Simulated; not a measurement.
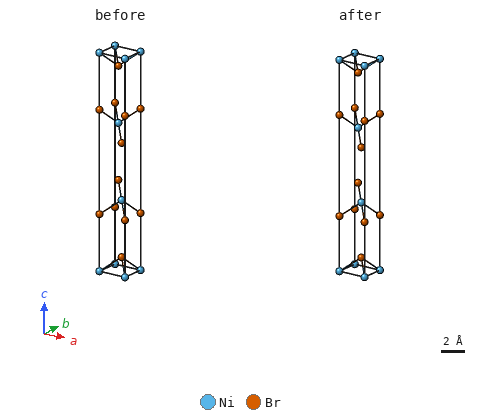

The structure of solid NiBr2 (set up in R-3m) before (left) and after (right) a relaxation, at one scale.

The picture is a ball-and-stick view of the conventional cell (3 times the calculation's cell), seen slightly off an axis. Lengths and directions refer to the drawn axes.

The calculation used DFT PBEsol, scalar-relativistic, plane waves, PAW.

The input:
```yaml
crystal:
  lattice:
    - [1.8328565302, 1.0582002111, 6.5357742117]
    - [-1.8328565302, 1.0582002111, 6.5357742117]
    - [0.0, -2.1164004221, 6.5357742117]
  atoms:
    - { symbol: Ni, position: [0.0, 0.0, 0.0], spin: 1.53 }
    - { symbol: Br, position: [0.26110778, 0.26110778, 0.26110778], spin: 0.25 }
    - { symbol: Br, position: [0.73889222, 0.73889222, 0.73889222], spin: 0.25 }
basis:
  ecutwfc: 420
kpoints:
  mp_grid: { grid: [9, 9, 9] }
hamiltonian:
  xc: pbesol
scf:
  occupations: { method: gaussian, width: 0.02 }
output:
  forces: true
  stress: true
  eigenvalues: true
  populations: true
magnetization:
  spin_polarized: true
relax:
  adjacent_minimum: "off"
  f_tol: 0.005
  max_steps: 80
  cell: { stress_tol: 0.05 }
```

Summarise the run.

The largest moves relative to the cell, 0.009 Å, are those of Br2 and Br3. Br2 goes along −c. Ni stays in place. The drawn cell changes as follows: a = b 3.666 → 3.608 Å (−1.6 %), c 19.607 → 18.967 Å (−3.3 %); the volume changes by −6.3 %. Among the contacts that change: Ni1–Br2 2.546 → 2.498 Å. The space group stays R-3m (No. 166). The energy falls by 13.1 meV per atom in 5 accepted moves (6 points after the start). The largest force component goes from 0.42 to 0.00098 eV/Å. The pressure goes from −2.75 to −0.02 GPa. At 1 point the geometry stayed and the basis and grid were re-selected for the new cell (energy shift of 0.3 meV per atom at most each time).

Time and hardware: a run of the PBEsol cell relaxation behind this (3 atoms in its input) needed 2.1 min of wall time on one thread (processor not recorded). The program was a development build.
